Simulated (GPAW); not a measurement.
# TiAl (Pm-3m) in GPAW: band structure with LDA+U

Aim: the band structure of TiAl with LDA+U.

Program: GPAW 26.7.0. These are calculated values, not measurements. Logs are shortened: lines on timing, memory, paths and dates and some standing lists are left out, and cuts for length are marked. The log counts tension as positive stress, the text compression.

## 1. The undisturbed crystal

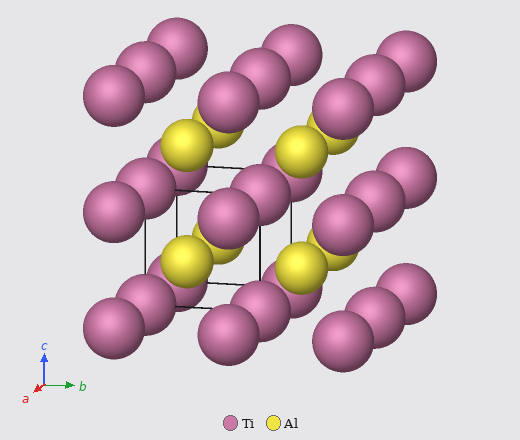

The structure, seen slightly off an axis (titanium pink, aluminium yellow).

The cell comes from a database or a generator and needn't be the stable form of this composition.

## 2. Band structure, LDA+U (atoms moved at random, drawn with an rms of 0.15 Å)

run.py reads:

```python
from ase.dft.bandgap import bandgap
from ase.io import read, write
from ase.units import GPa
from gpaw import GPAW, PW

atoms = read('TiAl.xyz')

calc = GPAW(mode=PW(600),
            xc='LDA',
            kpts={'size': (8, 8, 8), 'gamma': True},
            occupations={'name': 'methfessel-paxton', 'width': 0.1, 'order': 1},
            setups={'Ti': ':d,2.0'},
            nbands=17,
            convergence={'density': 1e-05, 'energy': 1e-05},
            maxiter=150,
            txt='gpaw.txt')
atoms.calc = calc
energy = atoms.get_potential_energy()
forces = atoms.get_forces()
stress = atoms.get_stress()
calc.write('gs.gpw')
write('result.traj', atoms)
print(f'Energy: {energy:.6f} eV')
print('Forces (eV/A):')
print(forces.round(4))
print('Stress (GPa):', (stress / GPa).round(3))
print('Fermi level:', round(calc.get_fermi_level(), 4), 'eV')
print(f'Gap: {bandgap(calc)[0]:.4f} eV, direct: {bandgap(calc, direct=True)[0]:.4f} eV')

path = atoms.cell.bandpath('GXMGRX,MR', npoints=80, eps=1e-4)
bs_calc = calc.fixed_density(kpts=path, symmetry='off', nbands=27,
                             convergence={'bands': 'CBM+6.0', 'eigenstates': 1e-6}, txt='bands.txt')
bs = bs_calc.band_structure()
bs.write('bs.json')
print(f'Gap on the path: {bandgap(bs_calc)[0]:.4f} eV')
```

TiAl.xyz reads:

```xyz
2
Lattice="3.1790640000 0.0000000000 0.0000000000 0.0000000000 3.1790640000 0.0000000000 0.0000000000 0.0000000000 3.1790640000" Properties=species:S:1:pos:R:3 pbc="T T T"
Ti    -0.0552266998      0.1345093769     -0.0361809274
Al     1.3432689863      1.5815843400      1.7014573062
```

Potentials or basis: the program's PAW data sets (release 1.2.1) made for this functional, pw.

The run is started by

```console
> OMP_NUM_THREADS=1 python run.py
```

gpaw.txt:

```text
__  _  _
 | _ |_)|_||  |
 |__||  | ||/\| - 26.7.0

Input parameters:
  mode=PW(ecut=600.0),
  convergence={'density': 1e-05, 'energy': 1e-05},
  kpts=MonkhorstPack(size=(8, 8, 8), gamma=True),
  maxiter=150,
  nbands=17,
  occupations=Occupations(name='methfessel-paxton', width=0.1, order=1),
  setups={'Ti': ':d,2.0'},
  xc=XC(name='LDA')

Diagonalizing LCAO Hamiltonian
Converting LCAO to pw mode
   .-------.
  /|       |
 * |     Ti|
 | | Al    |
 | .-------.
 |/       /
 *-------*

Atoms  # Å, Bohr magnetons
|   | symbol |         x |        y |         z |    initial magnetic moments |
|---|--------|-----------|----------|-----------|-----------------------------|
| 0 |     Ti | -0.055227 | 0.134509 | -0.036181 | ( 0.0000,  0.0000,  0.0000) |
| 1 |     Al |  1.343269 | 1.581584 |  1.701457 | ( 0.0000,  0.0000,  0.0000) |

Unit cell  # Å
| periodic |        x |        y |        z |  lengths |    angles |
|----------|----------|----------|----------|----------|-----------|
|      yes | 3.179064 | 0.000000 | 0.000000 | 3.179064 | 90.000000 |
|      yes | 0.000000 | 3.179064 | 0.000000 | 3.179064 | 90.000000 |
|      yes | 0.000000 | 0.000000 | 3.179064 | 3.179064 | 90.000000 |

Number of symmetries: 1
Symmetry operations  # r_c * U_cc + t_c -> r_c
|   | kind |            matrix            |
|---|------|------------------------------|
| 0 |  E   |  1, 0, 0,  0, 1, 0,  0, 0, 1 |

BZ-sampling:
  Number of BZ points: 512
  Number of IBZ points: 260

  Monkhorst-Pack size: [8, 8, 8]
  Monkhorst-Pack shift: [0.0625, 0.0625, 0.0625]

K-points  # in reciprocal-cell coordinates
|     |                                coordinates |     weight |
|-----|--------------------------------------------|------------|
|   0 | (  0.00000000,   0.00000000,   0.00000000) | 0.00195312 |
|   1 | (  0.00000000,   0.00000000,   0.12500000) | 0.00390625 |
|   2 | (  0.00000000,   0.00000000,   0.25000000) | 0.00390625 |
|   3 | (  0.00000000,   0.00000000,   0.37500000) | 0.00390625 |
|   4 | (  0.00000000,   0.00000000,   0.50000000) | 0.00195312 |
|   5 | (  0.00000000,   0.12500000,  -0.37500000) | 0.00390625 |
|   6 | (  0.00000000,   0.12500000,  -0.25000000) | 0.00390625 |
|   7 | (  0.00000000,   0.12500000,  -0.12500000) | 0.00390625 |
|   8 | (  0.00000000,   0.12500000,   0.00000000) | 0.00390625 |
|   9 | (  0.00000000,   0.12500000,   0.12500000) | 0.00390625 |
| ... |                                            |            |
| 259 | (  0.50000000,   0.50000000,   0.50000000) | 0.00195312 |

Plane wave coefficients: 1108
Cutoff: 600.0 eV

Spin-components: 1 (collinear spins)
Bands:           17
Projectors:      11
Spin-degeneracy: 2
Datatype:        complex128

Parallelization:
  kpt:    1
  domain: 1
  band:   1

Density:
  Valence electrons: 15.0
  Components: 1
  Grid points: [18 18 18]
  Charge: 0.0  # |e|

Potential:
  Grid points: [18 18 18]

species:
  Ti:
    name:    Titanium
    Z:       22.0
    valence: 12
    core:    10
    charge:  0.0  # [|e|]
    Hubbard: {U: 2.0,  # eV
              l: 2,
              scale: True}
    compensation charges:
      type: gauss
      rc: 0.38  # [Å]
      lmax: 2
    cutoffs:
      filter: 2.23  # [Å]
      core: 1.02  # [Å]
    projectors
    | kind |    occ | energy [eV] | rcut [Å] |
    |------|--------|-------------|----------|
    |   3s |  2.000 |     -62.257 |    1.270 |
    |   4s |  2.000 |      -4.593 |    1.270 |
    |   3p |  6.000 |     -38.791 |    1.058 |
    |   4p |  0.000 |      -1.536 |    1.058 |
    |   3d |  2.000 |      -4.463 |    1.058 |
    |    d |        |      22.748 |    1.058 |

    Using partial waves for Ti as LCAO basis

  Al:
    name:    Aluminium
    Z:       13.0
    valence: 3
    core:    10
    charge:  0.0  # [|e|]
    compensation charges:
      type: gauss
      rc: 0.34  # [Å]
      lmax: 2
    cutoffs:
      filter: 1.91  # [Å]
      core: 2.36  # [Å]
    projectors
    | kind |    occ | energy [eV] | rcut [Å] |
    |------|--------|-------------|----------|
    |   3s |  2.000 |      -7.830 |    1.085 |
    |   3p |  1.000 |      -2.783 |    1.085 |
    |    s |        |      19.382 |    1.085 |
    |    p |        |      24.428 |    1.085 |
    |    d |        |       0.000 |    1.085 |

    Using partial waves for Al as LCAO basis

Reference energy: -29752.370367  # eV

eigensolver:
  PPCG
  Converge bands: occupied
  niter=2

density mixing:
  MSR1-Mixer
  Pratt-step length: 0.05
  Maximum mixing coefficient: 0.75
  Old densities: 10
  SVD Regularization: 0.005
  Good broyden scale: 1.0
  Trust region scale: 1.0
  Backstep threshold: 4.0
  History deletion threshold: 6.0
  Fourier metric: weight=20.0, sigma=0.015

occupation numbers:
  Methfessel-Paxton:
    width: 0.1000  # eV
    order: 1

poisson solver:
  ecut: 4800.0  # eV

xc functional:
  name: None

convergence criteria:
- Maximum integral of absolute [dens]ity change: 1e-05 electrons / valence electron
- Maximum [total energy] change in last 3 cyles: 1e-05 eV / valence electron
- Maximum integral of absolute [eigenst]ate change: 4e-08 eV^2 / valence electron
maximum number of iterations: 150

SCF iterations
|iter     | |      energy | eigst |  dens |
|---------|-|-------------|-------|-------|
|iter:   1| |  -10.585507 | +0.31 |       |
|iter:   2| |  -10.485654 | -2.53 | -1.10 |
|iter:   3| |  -10.257854 | -1.46 | -1.15 |
|iter:   4| |  -10.265550 | -3.21 | -1.62 |
|iter:   5| |  -10.271729 | -3.08 | -1.92 |
|iter:   6| |  -10.272611 | -4.15 | -2.55 |
|iter:   7| |  -10.272721 | -5.76 | -3.20 |
|iter:   8| |  -10.272737c| -6.82 | -3.66 |
|iter:   9| |  -10.272737c| -8.06c| -4.48 |
|iter:  10| |  -10.272737c| -8.24c| -5.00 |
|iter:  11| |  -10.272737c| -8.84c| -5.61c|

Converged in 11 steps
Energy contributions relative to reference atoms: (reference = -29752.370367)

Energy contributions:
  Kinetic:          11.993773
  Coulomb:          -9.132971
  Zero:             -0.001550
  External:          0.000000
  Xc:              -13.131387
  Entropy:          -0.000903
  Spinorbit:         0.000000
  ----------------------------
  Free energy:     -10.273038
  Extrapolated:    -10.272737

dipole moment: (9.120804, -8.392115, 9.806976)  # |e|*Ang

Fermi level: 8.257
Eigenvalues  # (at kpt = [0.000, 0.000, 0.000])
| band index |      eig [eV] | occ [0-2] |
|------------|---------------|-----------|
|          0 |       -48.588 |     2.000 |
|          1 |       -25.109 |     2.000 |
|          2 |       -25.087 |     2.000 |
|          3 |       -25.085 |     2.000 |
|          4 |        -1.023 |     2.000 |
|          5 |         6.716 |     2.000 |
|          6 |         6.718 |     2.000 |
|          7 |        10.136 |    -0.000 |
|          8 |        10.329 |    -0.000 |
|          9 |        10.347 |    -0.000 |
|         10 |        12.684 |     0.000 |
|         11 |        12.684 |     0.000 |
|         12 |        12.829 |     0.000 |
|         13 |        17.133 |     0.000 |
|         14 |        17.175 |     0.000 |
|        ... |               |           |
|         16 |        25.014 |     0.000 |

No gap
No difference between direct/indirect transitions

Forces  # eV/Ang
|        x |        y |        z |
|----------|----------|----------|
| -1.27213 | -0.98851 |  1.02332 |  # Ti   0
|  1.27213 |  0.98851 | -1.02331 |  # Al   1

Stress tensor  # eV/Ang^3
|         x |         y |        z |
|-----------|-----------|----------|
|  0.010496 | -0.014375 | 0.014888 |
| -0.014375 |  0.005962 | 0.011578 |
|  0.014888 |  0.011578 | 0.006456 |

# Writing to gs.gpw (mode='')
```

Run time: 1.8 min. Hardware: 1 thread of Arm Neoverse V1, shared host; peak memory 0.33 GiB.

Results:

| Item | Value |
| --- | --- |
| Free energy | -10.2730 eV |
| Pressure | -1.2 GPa |
| Largest force | 1.909 eV/Å |
| Band gap along the path | none (metal or under the smearing width) |

Forces in eV/Å, atoms in the order of the input:
```
Ti  -1.272 -0.989  1.023
Al   1.272  0.989 -1.023
```

Stress tensor (GPa, compression positive):
```
-1.68  2.30 -2.39
 2.30 -0.96 -1.85
-2.39 -1.85 -1.03
```

Levels at the corners of the path, in eV from the Fermi level:
```tsv
point	band 3	band 4	band 5	band 6	band 7	band 8	band 9	band 10	band 11	band 12
Γ	-33.34	-33.34	-9.28	-1.54	-1.54	1.88	2.07	2.09	4.43	4.43
X	-33.34	-33.33	-6.07	-5.19	-0.68	0.28	0.36	2.25	2.94	6.53
M	-33.49	-33.32	-4.96	-2.27	-2.13	-1.38	0.85	0.97	2.69	4.59
Γ	-33.34	-33.34	-9.28	-1.54	-1.54	1.88	2.07	2.09	4.43	4.43
R	-33.47	-33.47	-3.04	-2.99	-2.98	0.53	2.75	2.75	2.80	2.81
X	-33.34	-33.33	-6.07	-5.19	-0.68	0.28	0.36	2.25	2.94	6.53
M	-33.49	-33.32	-4.96	-2.27	-2.13	-1.38	0.85	0.97	2.69	4.59
R	-33.47	-33.47	-3.04	-2.99	-2.98	0.53	2.75	2.75	2.80	2.81
```

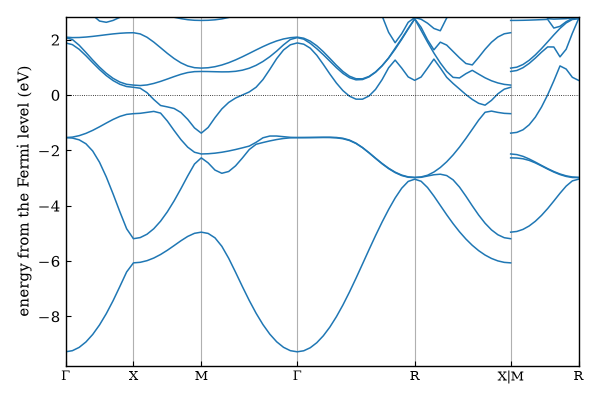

Bands along the path. Deeper bands lie below the picture.

Caveat: this smearing can pin the Fermi level at a band edge; U without spin polarisation on a metal has little footing; the U is typed as a test and isn't derived for this compound; forces of over 1 eV/Å show positions far from the minimum, so gaps and moduli don't describe the material at rest.
